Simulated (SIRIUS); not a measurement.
**Energy of GaAs along an even scaling of the cell**

System: GaAs (P6₃mc, 4 atoms in the cell).
Method: Kohn-Sham DFT of a periodic cell, PBEsol, dojo-sr-pbesol-0.4.1-standard, no spin polarisation (SIRIUS 7.12.0).

The 7 runs differ only in the geometry, by an even scaling of the cell at fixed fractional positions. The structure derives from a Materials Project entry.

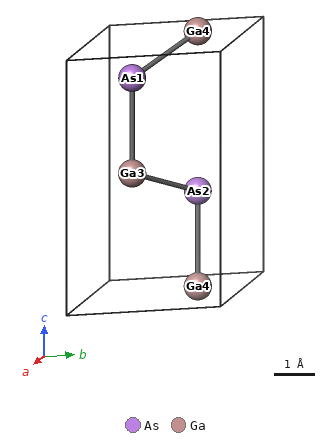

Figure 1. The structure of run 4 (ball-and-stick view of the cell of the calculation, seen slightly off an axis; atoms are numbered from 1 in the order of the input). An atom can appear more than once, as a periodic image.

### Input of run 4
```
{
  "control": {
    "processing_unit": "cpu",
    "verbosity": 2,
    "num_bands_to_print": 39,
    "print_forces": true,
    "print_stress": true
  },
  "parameters": {
    "electronic_structure_method": "pseudopotential",
    "xc_functionals": ["XC_GGA_X_PBE_SOL", "XC_GGA_C_PBE_SOL"],
    "gk_cutoff": 9.2,
    "pw_cutoff": 18.4,
    "ngridk": [8, 8, 4],
    "shiftk": [0, 0, 0],
    "smearing": "fermi_dirac",
    "smearing_width": 0.0018374661,
    "num_bands": 39,
    "num_mag_dims": 0,
    "num_dft_iter": 100,
    "energy_tol": 1e-08,
    "density_tol": 1e-06
  },
  "iterative_solver": {
    "type": "davidson",
    "min_tolerance": 1e-10
  },
  "mixer": {
    "type": "anderson",
    "beta": 0.7,
    "max_history": 8
  },
  "settings": {
    "tol_ne": 1e-10,
    "pseudo_grid_cutoff": 6.5
  },
  "unit_cell": {
    "lattice_vectors": [
      [7.546792191571, 0.0, 0.0],
      [-3.773396095785, 6.535713754941, 0.0],
      [0.0, 0.0, 12.445942595981]
    ],
    "atom_coordinate_units": "lattice",
    "atom_types": ["As", "Ga"],
    "atom_files": {
      "Ga": "Ga.json",
      "As": "As.json"
    },
    "atoms": {
      "As": [
        [0.6666666667, 0.3333333333, 0.8740159],
        [0.3333333333, 0.6666666667, 0.3740159]
      ],
      "Ga": [
        [0.6666666667, 0.3333333333, 0.4999841],
        [0.3333333333, 0.6666666667, 0.9999841]
      ]
    }
  }
}
```

Command:
```bash
upf_to_json Ga.upf
upf_to_json As.upf
OMP_NUM_THREADS=4 sirius.scf --input=sirius.json --output=out.json --task=0
```

Run 6 differs from it as follows:
```diff
-      [7.546792191571, 0.0, 0.0],
-      [-3.773396095785, 6.535713754941, 0.0],
-      [0.0, 0.0, 12.445942595981]
+      [7.646103477502, 0.0, 0.0],
+      [-3.823051738845, 6.621719851504, 0.0],
+      [0.0, 0.0, 12.609723780458]
```

### Results, with one run withheld

```tsv
run	volume per atom (Å³)	free energy per atom, from the lowest run given (meV)	pressure (GPa)	gap on the mesh (eV)
1	21.377	17.57	4.62	0.78
2	21.832	7.03	2.82	0.70
3	22.287	1.35	1.20	0.55
4	22.742	0.00	−0.24	0.40
5	23.197	2.51	−1.52	0.25
6	23.652	?	?	?
7	24.106	17.34	−3.63	0.00
```

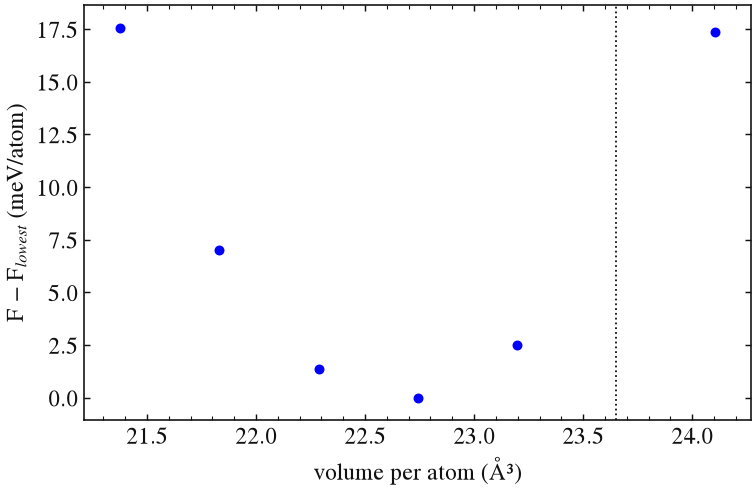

Figure 2. Free energy per atom of the runs given; the dotted line marks run 6.

Estimate the energy of run 6 from the others.

A cubic polynomial in V^(−2/3) (the Birch–Murnaghan form), fitted to the 6 runs given, misses them by at most 0.01 meV per atom. With x = V^(−2/3) − 0.12525 Å⁻², it reads F = 0.057889 + 548.13 x + 7.0431e+05 x² + 2.5294e+06 x³ (meV per atom). At run 6 it gives 8.42 meV per atom, and the run itself gives 8.42. The slope of the fit gives a pressure −dF/dV of −2.64 GPa there, and the run prints −2.64 GPa. The fit has its minimum at 22.665 Å³ per atom, where V d²F/dV² gives 68.7 GPa. Cell shape and fractional positions are held, so this is the stiffness under even scaling; the relaxed bulk modulus wasn't computed. The gap on the mesh goes, without turning, from 0.78 eV in run 1 to 0.00 eV in run 7; run 6 has 0.12 eV. These are gaps of this functional on this mesh, which can miss the band edges; they aren't the measured gap.

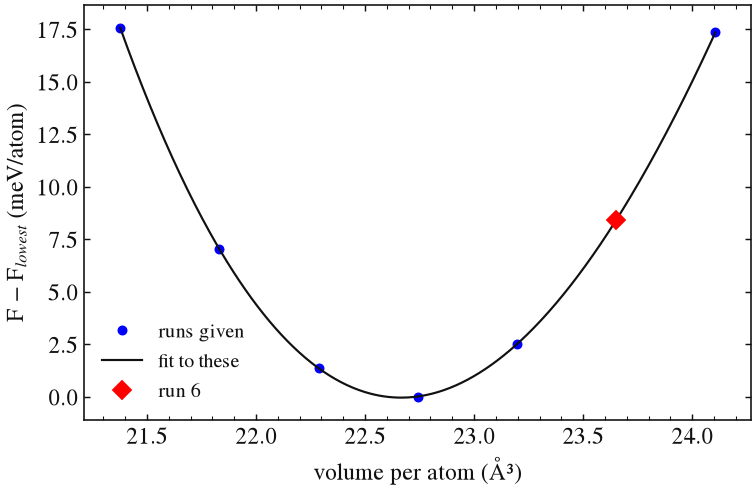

Figure 3. The fit and the withheld run.

### Some lines of the output (run 6)
```
[...]
[find] band gap (eV)                  :       0.11674057
[find] Efermi                         :       0.30158182
[find] Total energy                   :    -364.61198299 (Ha),    -729.22396599 (Ry)
[find] Free energy (E-TS)             :    -364.61200793 (Ha),    -729.22401587 (Ry)
[find] band gap (eV)                  :       0.11673457
[find] Efermi                         :       0.30158134
[find] Total energy                   :    -364.61198300 (Ha),    -729.22396599 (Ry)
[find] Free energy (E-TS)             :    -364.61200794 (Ha),    -729.22401588 (Ry)
[find] band gap (eV)                  :       0.11672899
[find] Efermi                         :       0.30158175
[find] Total energy                   :    -364.61198300 (Ha),    -729.22396600 (Ry)
[find] band gap (eV)                  :       0.11672805
[find] band gap (eV)                  :       0.11672832
[find] Efermi                         :       0.30158185
```

Timing: 7 timed runs behind this (PBEsol single point; inputs of 4 atoms) took 38 to 45 s of wall time each (median 39 s), on 4 threads of Intel Xeon 6975P-C (Granite Rapids). The hosts were shared, so the times are rough.
